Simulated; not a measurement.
System: Ta, space group Im-3m (No. 229).

Structure:
```yaml
crystal:
  lattice:
    - [-1.65128, 1.65128, -1.65128]
    - [-1.65128, -1.65128, 1.65128]
    - [0.00000, 6.60512, 6.60512]
  atoms:
    - { symbol: Ta, position: [0.00000, 0.00000, 0.87500] }
    - { symbol: Ta, position: [0.50000, 0.50000, 0.12500] }
    - { symbol: Ta, position: [0.00000, 0.00000, 0.37500] }
    - { symbol: Ta, position: [0.50000, 0.50000, 0.62500] }
```

Method: rigid slide of a crystal across a plane by tilting cell vector c, one fault a cell, unrelaxed, by plane-wave density functional theory with PAW datasets, free energies less that of the undisturbed cell; scalar-relativistic. Level: PBE, no spin polarisation.

wave cutoff 420 eV; k mesh 17×17×5; occupations Gaussian; smearing width 0.15 eV; k shift (0, 0, 0) (mesh steps); start as given; height of the cut 0 (fraction of cell vector c); slip vector (1, 1) (multiples of cell vectors a and b).

The points at slip 0.6, 0.7, 0.8 and 0.9 follow from computed ones by symmetry.

What does the calculation give for the fault energy and shear traction against slip? The slip takes the values 0.0, 0.1, 0.2, 0.3, 0.4, 0.5, 0.6, 0.7, 0.8, 0.9.

The highest fault energy among the points, a lower bound to the barrier to rigid slip along this vector, is 3230 mJ/m² at slip 0.5; no local minimum, hence no metastable fault, shows among the points. The shear traction goes from 0.00 GPa at slip 0.0 to −14.05 GPa at 0.9, not monotonically, with a high of 31.44 GPa at 0.3 and a low of −31.44 GPa at 0.7. The spacing at cut is 2.34 Å.

```csv
slip (fraction of the slip vector),fault energy (mJ/m²),shear traction (GPa)
0.0,0.0,0.00
0.1,248.4,14.05
0.2,873.6,24.20
0.3,1818.0,31.44
0.4,2793.3,24.48
0.5,3234.6,0.03
0.6,2793.3,-24.48
0.7,1818.0,-31.44
0.8,873.6,-24.20
0.9,248.4,-14.05
```

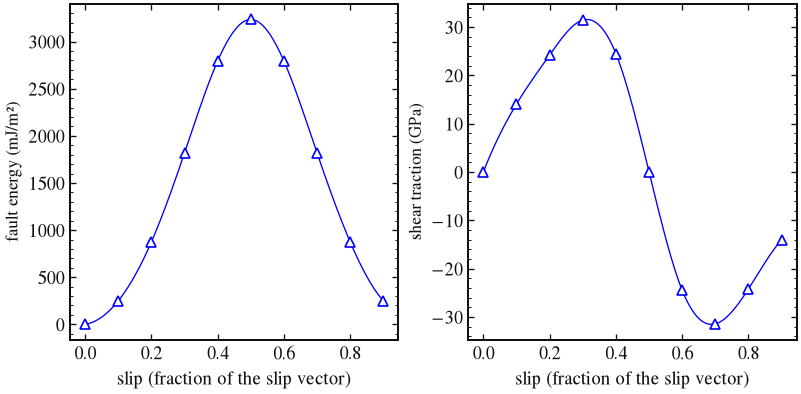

Note: atoms far too close at some points of the scan; reference crystal is not relaxed.

Timing: 6 of the runs behind this (PBE single point; inputs of 4 atoms) needed 11 to 22 s of wall time each (median 18 s), on 2 threads of Intel Xeon Platinum 8259CL (Skylake/Cascade Lake). Launch command: `dft run input.yaml --threads 2 --pin off --max-ram 5120MiB --backend cpu --events-out ev --progress --plain --runs-dir out`. The hosts were shared, so the times are rough. The program was a development build.
